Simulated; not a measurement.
**Energy of MoS$_{2}$ along a shift of atoms along one path**

System: MoS$_{2}$ (6 atoms in the cell).
Method: DFT PBE+D3(BJ), scalar-relativistic, plane waves, PAW, no spin polarisation.

The 5 runs differ only in the geometry, by a shift of atoms along one path in a fixed cell. The shift s is measured from run 3: S3 moves along the Cartesian direction (0.00, 1.00, 0.00). The structure derives from an entry of the Crystallography Open Database.

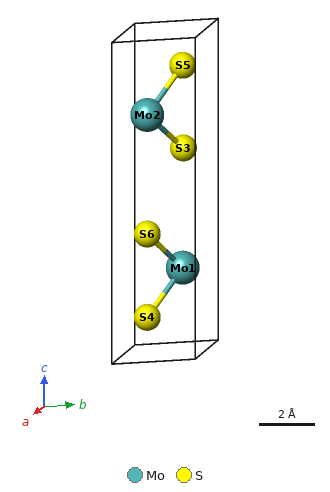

Figure 1. The structure of run 3 (ball-and-stick view of the cell of the calculation, seen slightly off an axis; atoms are numbered from 1 in the order of the input). An atom can appear more than once, as a periodic image.

**Input of run 3**
```yaml
crystal:
  lattice:
    - [3.1493511256, 0.0, 0.0]
    - [-1.5746755628, 2.7274180802, 0.0]
    - [0.0, 0.0, 12.090753884]
  atoms:
    - { symbol: Mo, position: [0.3333333333, 0.6666666667, 0.25] }
    - { symbol: Mo, position: [0.6666666667, 0.3333333333, 0.75] }
    - { symbol: S, position: [0.3015807608, 0.6666666667, 0.6204905688] }
    - { symbol: S, position: [0.6666666667, 0.3333333333, 0.1204905688] }
    - { symbol: S, position: [0.3333333333, 0.6666666667, 0.8795094312] }
    - { symbol: S, position: [0.6666666667, 0.3333333333, 0.3795094312] }
basis:
  ecutwfc: 420
kpoints:
  mp_grid: { grid: [12, 12, 4] }
hamiltonian:
  xc: pbe
  dispersion: d3bj
scf:
  occupations: { method: gaussian, width: 0.05 }
output:
  forces: true
  stress: true
  eigenvalues: true
```

Command:
```bash
dft run input.yaml --threads 2 --pin off --max-ram 5120MiB --backend cpu --events-out ev --progress --plain --runs-dir out
```

Run 4 differs from it as follows:
```diff
-    - { symbol: S, position: [0.3015807608, 0.6666666667, 0.6204905688] }
+    - { symbol: S, position: [0.3199131171, 0.7033313792, 0.6204905688] }
```

**Results, with one run withheld**

| run | shift s of S3 (Å) | free energy per atom, from the lowest run given (meV) | pressure (GPa) | gap on the mesh (eV) | force along the path (eV/Å) |
| --- | --- | --- | --- | --- | --- |
| 1 | −0.2000 | 31.86 | 0.79 | 0.74 | 1.755 |
| 2 | −0.1000 | 8.86 | 0.34 | 0.75 | 0.979 |
| 3 | 0.0000 | 0.00 | 0.15 | 0.76 | 0.062 |
| 4 | 0.1000 | ? | ? | ? | ? |
| 5 | 0.2000 | 33.23 | 0.83 | 0.74 | −2.126 |

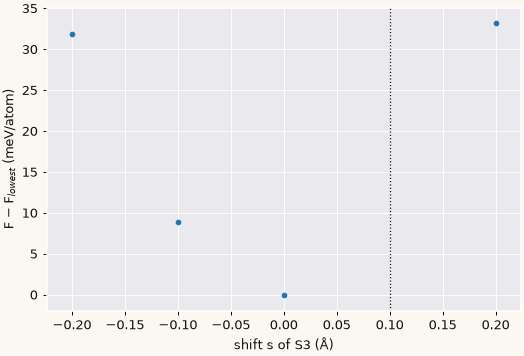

Figure 2. Free energy per atom of the runs given; the dotted line marks run 4.

What should run 4 give?

A quadratic polynomial in the coordinate, fitted to the 4 runs given, misses them by at most 0.62 meV per atom. With x = s + 0.0250, it reads F = 0.90149 − 37.547 x + 803.93 x² (meV per atom). At run 4 it gives 8.77 meV per atom, and the run itself gives 7.48. The slope of the fit gives a force −dF/ds of −0.981 eV/Å along the path (summed over the atoms that move), and the printed forces give −0.979 eV/Å. The fit has its minimum at s = −0.0016 Å.

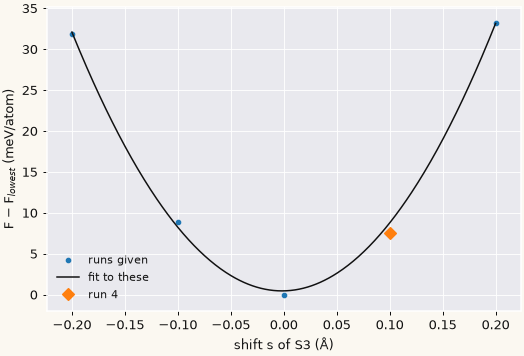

Figure 3. The fit and the withheld run.

**Output, shortened to warnings, some set-up lines, iterations and results (run 4)**
```
Basis set: ecut = 420 eV, 2009 PW (Γ), exchange–correlation on 48×48×162 points (8 copies of the dense FFT grid, shifted against one another)
Symmetry: 1 space group operations
k-points: 292 of 576 (time reversal used)
Initial density: superposition of atomic densities (neutral atoms: chi_scale 0, normalization atom), corrected by the library's trained network
[...]
SCF iter   1: F=—  HF=-13527.991572 eV  |F-HF|=—  |Δ(HF+E_count)|=         —  Δρ=5.69e-3  dr2=9.31e-3  ethr=1.77e-3  ⟨swp⟩=6.7  Hψ=40915  notcnv=0
SCF iter   2: F=—  HF=-13527.999381 eV  |F-HF|=—  |Δ(HF+E_count)|=   7.81e-3  Δρ=3.24e-3  dr2=2.82e-3  ethr=1.79e-5  ⟨swp⟩=2.1  Hψ=17393  notcnv=0  defer=3
SCF iter   3: F=—  HF=-13528.003938 eV  |F-HF|=—  |Δ(HF+E_count)|=   4.56e-3  Δρ=2.09e-4  dr2=6.81e-5  ethr=5.42e-6  ⟨swp⟩=2.0  Hψ=13256  notcnv=0
SCF iter   4: F=—  HF=-13528.003969 eV  |F-HF|=—  |Δ(HF+E_count)|=   3.03e-5  Δρ=7.78e-5  dr2=1.11e-5  ethr=1.31e-7  ⟨swp⟩=2.4  Hψ=15853  notcnv=0
SCF iter   5: F=—  HF=-13528.003970 eV  |F-HF|=—  |Δ(HF+E_count)|=   1.91e-6  Δρ=1.63e-5  dr2=7.70e-7  ethr=2.13e-8  ⟨swp⟩=2.0  Hψ=12842  notcnv=0
SCF iter   6: F=-13528.003970 eV  HF=-13528.003970 eV  |F-HF|=7.01e-8  |Δ(HF+E_count)|=   7.86e-9  Δρ=5.44e-6  dr2=9.71e-8  ethr=1.92e-10  ⟨swp⟩=7.4  Hψ=38035  notcnv=0
SCF 1 converged in 6 iterations: F = -13528.003970 eV  dr2 = 9.71e-8
SCF converged after 6 iterations
Free energy (F): -13528.003970 eV
Harris-Foulkes:  -13528.003970 eV  (|F-HF|=7.01e-8)
Internal energy: -13528.003970 eV  (E = F + TS)
E sigma→0 (E₀):  -13528.003970 eV
Fermi energy:    11.848181 eV
--- Per-component energies (eV) ---
  E_band       = -286.822913
  E_kinetic    = 1314.698022
  E_local      = -3762.606614  (includes V_loc(G=0)·N_el)
  E_nonlocal   = 398.630202
  E_hartree    = 1440.436146
  E_xc         = -758.098522
  E_vxc        = -811.516882  (∫ρ·V_xc dr)
  E_paw        = -8803.225435  (= ΣΔE_a)
  E_vpaw       = -306.890926  (= ΣTr[D̂ρ^β])
  E_aug_tail   = 0.000085  (compensation charges beyond the density's cutoff)
  E_ewald      = -3355.212294
  E_disp       = -2.625559  (pairwise vdW)
  E_smearing   = -0.000000  (= −TS)
  E_closure    = 0.000000  (closes the sum)
  Σ components = -13528.003970   (vs F -13528.003970, Δ=0.00e0)
--- Forces (eV/Å), atoms counted from 1 ---
  atom   1  Mo    -0.00535378     0.00594024     0.00102179
  atom   2  Mo    -0.91225093     1.00876173     0.20374327
  atom   3  S      0.85498654    -0.97944562    -0.21188701
  atom   4  S      0.00236214    -0.00267640     0.00062888
  atom   5  S      0.06695373    -0.04037960     0.00790274
  atom   6  S     -0.00670230     0.00780689    -0.00140814
  max |Σ_I F_I| component: 7.24e-6 eV/Å
--- Stress (GPa, compression-positive) ---
       -0.340525       0.550242      -1.807859
        0.550242       0.717952       2.161114
       -1.807859       2.161114       0.517843
  P = ⅓ Tr σ = 0.2984 GPa (2.984 kbar)
```

Run times: 5 timed runs behind this (PBE+D3(BJ) single point; inputs of 6 atoms) took 30 to 34 s of wall time each (median 31 s), on 2 threads of Intel Xeon Platinum 8259CL (Skylake/Cascade Lake). The hosts were shared with other jobs. The program was a development build.
